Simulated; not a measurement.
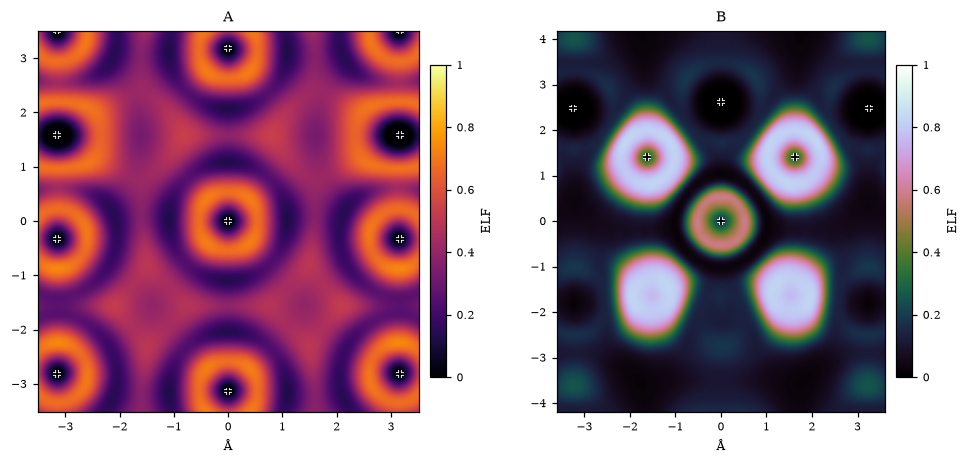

The ELF of 2 systems, each on a plane through atoms (crosses mark nuclei in the plane).

The calculation used DFT PBEsol, scalar-relativistic, plane waves, PAW.

System 1: NaZn8O8 (cell with a defect), the (011̄) plane of the calculation cell. PAW files of the earlier set (soft_1); the program warned that a starting moment wasn't kept; spin-polarised, but the moments vanished.

```
CELL_PARAMETERS angstrom
-3.25330 -5.63488 0.00000
4.87995 -2.81744 0.00000
0.00000 0.00000 5.20730
ATOMIC_POSITIONS crystal
Zn 0.49256 0.33573 0.00927
Zn 0.49447 0.60670 0.49075
O 0.49258 0.28702 0.38243
O 0.49349 0.66074 0.88547
Zn 0.23574 0.82250 0.02427
Zn 0.20628 0.17491 0.47869
O 0.25595 0.82914 0.39872
O 0.24273 0.15883 0.87388
Zn 0.99260 0.32985 0.97556
Zn 0.99376 0.68910 0.51097
O 0.99234 0.37061 0.35310
O 0.99349 0.66651 0.88444
Zn 0.75127 0.82266 0.02400
Zn 0.77923 0.17474 0.47999
O 0.73117 0.82926 0.39875
O 0.74245 0.15875 0.87380
Na 0.49241 0.98792 0.67568
```

System 2: BW16 (cell with a defect), the (010) plane of the calculation cell. Computed without spin polarisation; PAW files of the earlier set (soft_1).

```
CELL_PARAMETERS angstrom
6.32000 0.00000 0.00000
0.00000 6.32000 0.00000
0.00000 0.00000 6.32000
ATOMIC_POSITIONS crystal
W 0.99309 0.99989 0.00401
W 0.49298 0.99989 0.99878
W 0.99274 0.49989 0.99878
W 0.99300 0.99989 0.49691
W 0.24514 0.25212 0.25044
W 0.49274 0.49988 0.94709
W 0.49292 0.99989 0.50208
W 0.74067 0.25209 0.25043
W 0.99297 0.49989 0.50208
W 0.24515 0.74762 0.25044
W 0.23285 0.23977 0.75044
W 0.49316 0.49988 0.55381
W 0.74067 0.74767 0.25043
W 0.75312 0.23970 0.75043
W 0.23286 0.76000 0.75044
W 0.75313 0.76007 0.75043
B 0.49286 0.49989 0.25045
```

> Match each panel to its system.

Panel A is system 2, BW16: the plane holds W and B. B–W (1.92 Å): the ELF peaks at about 0.70 in the valence shell of B, 0.6 Å from its nucleus, and drops to about 0.45 between the two atoms. Panel B is system 1, NaZn8O8: the plane holds Zn, O and Na. Na–O (2.15 Å): the ELF peaks at about 0.80 in the valence shell of O, 0.6 Å from its nucleus, and is about 0.10 at the midpoint (no shared electron pair shows on this line).

Timing: of two timed runs behind this (PBEsol relaxation; inputs of 17 atoms), the shorter needed 85 s of wall time and the longer 2.3 min, on 4 threads of Arm Neoverse V1 or Arm Neoverse V2. Launch command: `dft run input.yaml --threads 4 --pin off --max-ram 10240MiB --backend cpu --events-out ev --progress --plain --runs-dir out`. The hosts were shared with other jobs. The program was a development build.
